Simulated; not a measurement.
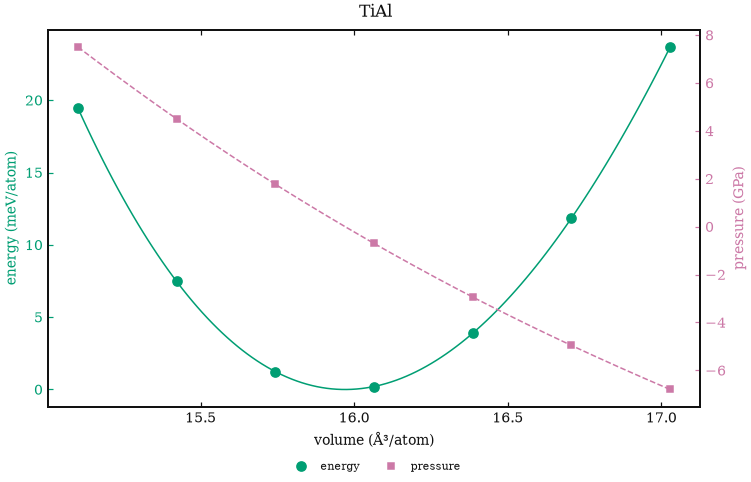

Method: plane-wave DFT, no spin polarisation; energies at scaled volumes of the given cell, shape and fractions fixed, counted from the fit's minimum, third-order Birch-Murnaghan fit. Level: r2SCAN.

k mesh 8×8×8; occupations Fermi–Dirac; smearing width 0.05 eV; potentials built-in PAW; wave cutoff 500 eV; density cutoff 2000 eV.

Cell as given: a = 3.179 Å, b = 3.179 Å, c = 3.179 Å, α = 90.00°, β = 90.00°, γ = 90.00°; 2 atoms.

**Figure.** Energy and pressure against volume for TiAl, space group Pm-3m (No. 221).

A third-order Birch–Murnaghan fit gives V0 = 15.97 Å³/atom, B0 = 120 GPa and B′ = 3.9. The energy is 19.46 meV/atom at volume 15.10 Å³/atom and 23.66 meV/atom at 17.03 Å³/atom; the lowest computed point is at volume 16.06 Å³/atom (0.20 meV/atom). The pressure falls from 7.50 GPa at volume 15.10 Å³/atom to −6.80 GPa at 17.03 Å³/atom, and changes sign near 15.97 Å³/atom.

Timing: the r2SCAN equation of state behind this (2 atoms in its input) took 16 s of wall time on 2 threads of Arm Neoverse N1. The host was shared, and the program was a development build.
